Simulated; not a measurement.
## Electronic structure of BeAl17N18 (cell charge −1, with a compensating background) (cell with a defect) in real space

The calculation's input:

```
crystal:
  lattice:
    - [-4.6706711528, -2.6966132474, -4.9836450158]
    - [0.0, 5.3932264948, -4.9836450158]
    - [4.6706711528, -2.6966132474, -4.9836450158]
  atoms:
    - { symbol: Be, position: [0.2829139706, 0.9495806373, 0.2829139706] }
    - { symbol: Al, position: [0.2787316414, 0.2760994, 0.9477135219] }
    - { symbol: Al, position: [0.9477135219, 0.945398308, 0.6094327333] }
    - { symbol: Al, position: [0.2787316414, 0.6143801886, 0.6094327333] }
    - { symbol: Al, position: [0.9477135219, 0.2760994, 0.2787316414] }
    - { symbol: Al, position: [0.6094327333, 0.945398308, 0.9477135219] }
    - { symbol: Al, position: [0.9455790809, 0.6122457476, 0.9455790809] }
    - { symbol: Al, position: [0.611702216, 0.2783688826, 0.611702216] }
    - { symbol: Al, position: [0.6094327333, 0.6143801886, 0.2787316414] }
    - { symbol: Al, position: [0.2245999001, 0.8912665667, 0.8924151471] }
    - { symbol: Al, position: [0.2230119132, 0.2193304805, 0.5526638138] }
    - { symbol: Al, position: [0.8924151471, 0.8912665667, 0.2245999001] }
    - { symbol: Al, position: [0.2245999001, 0.5590818138, 0.2245999001] }
    - { symbol: Al, position: [0.8890212456, 0.2227666392, 0.8890212456] }
    - { symbol: Al, position: [0.5526638138, 0.8896785798, 0.5526638138] }
    - { symbol: Al, position: [0.8890212456, 0.5556879122, 0.5560999726] }
    - { symbol: Al, position: [0.5526638138, 0.2193304805, 0.2230119132] }
    - { symbol: Al, position: [0.5560999726, 0.5556879122, 0.8890212456] }
    - { symbol: "N", position: [0.1511771042, 0.8178437708, 0.1511771042] }
    - { symbol: "N", position: [0.1503041617, 0.1511486185, 0.8156326943] }
    - { symbol: "N", position: [0.8156326943, 0.8169708284, 0.4844819518] }
    - { symbol: "N", position: [0.1503041617, 0.482299361, 0.4844819518] }
    - { symbol: "N", position: [0.8156326943, 0.1511486185, 0.1503041617] }
    - { symbol: "N", position: [0.4844819518, 0.8169708284, 0.8156326943] }
    - { symbol: "N", position: [0.8177177463, 0.484384413, 0.8177177463] }
    - { symbol: "N", position: [0.4845642958, 0.1512309625, 0.4845642958] }
    - { symbol: "N", position: [0.4844819518, 0.482299361, 0.1503041617] }
    - { symbol: "N", position: [0.4214491524, 0.088115819, 0.1006950625] }
    - { symbol: "N", position: [0.4279442502, 0.4285779017, 0.761911235] }
    - { symbol: "N", position: [0.1006950625, 0.088115819, 0.4214491524] }
    - { symbol: "N", position: [0.4214491524, 0.7673617292, 0.4214491524] }
    - { symbol: "N", position: [0.0956182228, 0.4297253593, 0.0956182228] }
    - { symbol: "N", position: [0.761911235, 0.0946109169, 0.761911235] }
    - { symbol: "N", position: [0.0956182228, 0.7622848894, 0.7630586926] }
    - { symbol: "N", position: [0.761911235, 0.4285779017, 0.4279442502] }
    - { symbol: "N", position: [0.7630586926, 0.7622848894, 0.0956182228] }
  host:
    lattice:
      - [3.1137807686, 0.0, 0.0]
      - [-1.5568903843, 2.6966132474, 0.0]
      - [0.0, 0.0, 4.9836450158]
    atoms:
      - { symbol: Al, position: [0.6666666667, 0.3333333333, 0.4990218916] }
      - { symbol: Al, position: [0.3333333333, 0.6666666667, 0.9990218916] }
      - { symbol: "N", position: [0.6666666667, 0.3333333333, 0.8809781084] }
      - { symbol: "N", position: [0.3333333333, 0.6666666667, 0.3809781084] }
total_charge: -1
basis:
  ecutwfc: 420
  xc_grid: 2
kpoints:
  mp_grid: { grid: [2, 2, 2], shift: [0.5, 0.5, 0.5] }
hamiltonian:
  xc: pbesol
scf:
  occupations: { method: gaussian, width: 0.02 }
output:
  forces: true
  stress: false
  eigenvalues: true
  charged_corrections:
    defect_position: [0.27810381, 0.94477048, 0.27810381]
    epsilon: [[8.2039, 0.0, 0.0], [0.0, 8.2039, 0.0], [0.0, 0.0, 9.7608]]
  write_density: true
  write_potential: true
  elf: true
  volumetric_format: npy
relax:
  adjacent_minimum: "off"
  f_tol: 0.03
  max_steps: 40
```

Command:

```sh
dft run input.yaml --threads 8 --pin off --max-ram 16384MiB --backend cpu --events-out ev --progress --plain --runs-dir out
```

The fields are those of the run's last geometry, not of the input's.

Computed with DFT PBEsol, scalar-relativistic, plane waves, PAW.

The density is the valence pseudo-density of a PAW calculation; it isn't the true density close to the nuclei.

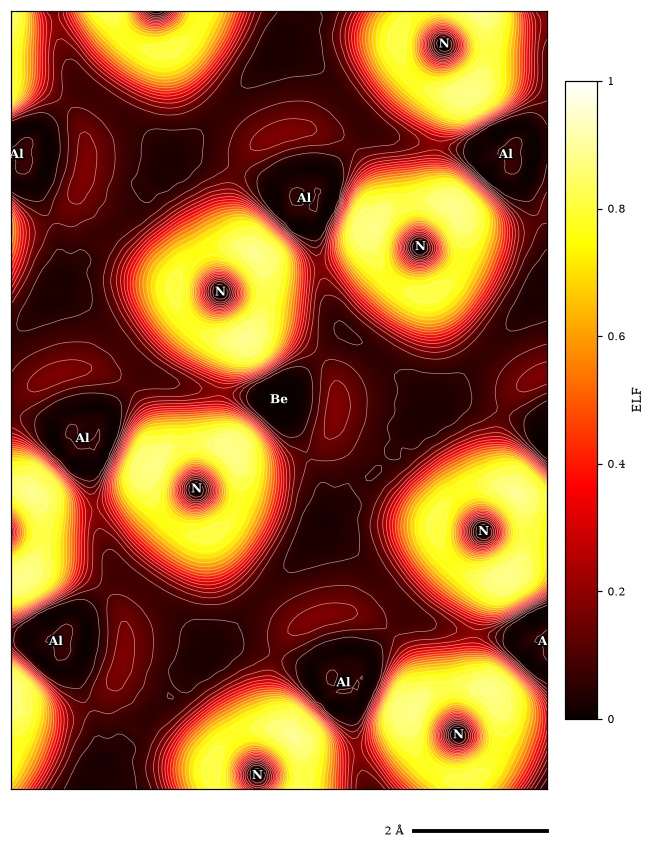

Figure 1. ELF on the (011̄) plane of the calculation cell.

> Read the bonding off the picture.

- The plane passes through Be, Al and N nuclei.
- Be–N (1.82 Å): the ELF peaks at about 0.90 between the atoms (a shared but strongly polarised pair).
- Al–N (1.87 Å): the ELF peaks at about 0.90 in the valence shell of N, 0.7 Å from its nucleus, and is about 0.85 at the midpoint.
- Al–N (1.91 Å): the ELF peaks at about 0.90 between the atoms, as expected for a polar covalent bond.

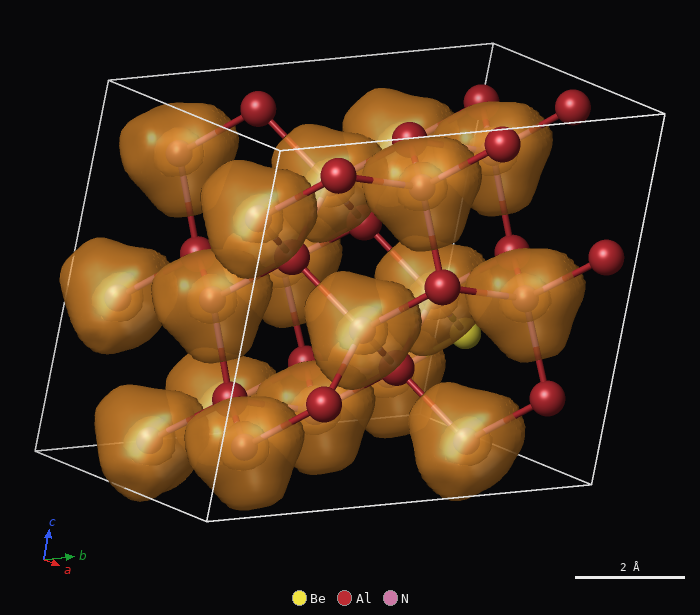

Figure 2. Isosurface of the ELF at 0.7 (orange), seen at an oblique angle. Core shells and regions of very low density are left out. Sticks mark near contacts.

> What do the ELF domains correspond to?

At this value the surface marks out 18 regions on N in which the atom's valence shell and bonds are merged, counted in one cell of 36 atoms. Any copies at cell faces, edges or corners count once.

> Does the calculation make it a metal, or give it a gap?

It is gapped, with a Kohn–Sham gap of 5.0 eV at the computed k-points, an upper bound to the gap of this method.

Run time: a run of the PBEsol relaxation behind this (36 atoms in its input) took 7.2 s (wall time) on 8 threads of Arm Neoverse V2, with a peak memory of 0.72 GiB. The machine was shared, so the time is rough. The program was a development build.
